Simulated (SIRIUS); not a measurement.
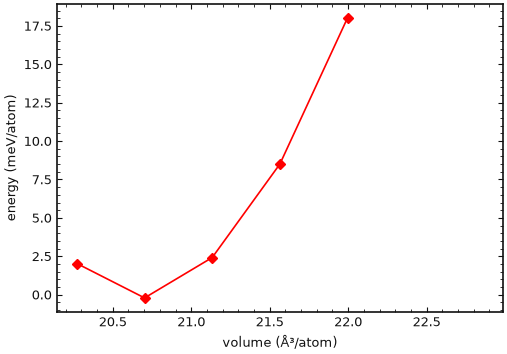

The plot gives the computed energy against volume for GaS, space group P6_3/mmc (No. 194).

The given structure:
```cif
data_structure
_symmetry_space_group_name_H-M 'P 1'
_symmetry_Int_Tables_number 1
_cell_length_a 3.5850
_cell_length_b 3.5850
_cell_length_c 15.5000
_cell_angle_alpha 90.000
_cell_angle_beta 90.000
_cell_angle_gamma 120.000
_cell_volume 172.52
loop_
_atom_site_label
_atom_site_type_symbol
_atom_site_fract_x
_atom_site_fract_y
_atom_site_fract_z
_atom_site_occupancy
Ga1 Ga 0.66667 0.33333 0.83000 1
Ga2 Ga 0.33333 0.66667 0.33000 1
Ga3 Ga 0.66667 0.33333 0.67000 1
Ga4 Ga 0.33333 0.66667 0.17000 1
S1 S 0.66667 0.33333 0.40000 1
S2 S 0.33333 0.66667 0.90000 1
S3 S 0.66667 0.33333 0.10000 1
S4 S 0.33333 0.66667 0.60000 1
```

How it was computed, with SIRIUS 7.12.0: all-electron LAPW DFT, no spin polarisation; energies at scaled volumes of the given cell, shape and fractions fixed, counted from the fit's minimum, third-order Birch-Murnaghan fit. Level: LDA.

- k mesh: 6×6×1
- occupations: Fermi–Dirac
- smearing width: 0.05 eV
- potentials: all electron FP LAPW
- program settings: basis apw+lo standard, gk cutoff 3.87 1/bohr, pw cutoff 20 1/bohr

The points at volume 22.43 Å³/atom and 22.86 Å³/atom are left out of the plot. What values does the calculation give there?

```
volume (Å³/atom)  energy (meV/atom)
           22.43              30.24
           22.86              45.90
```

Limits of the calculation: shape and atomic fractions are frozen while scaling, which makes layered, chain and framework solids too stiff.

The LDA equation of state behind this (8 atoms in its input) took 55 min of wall time on 2 threads of Arm Neoverse N1. The host was shared, so the time is rough.
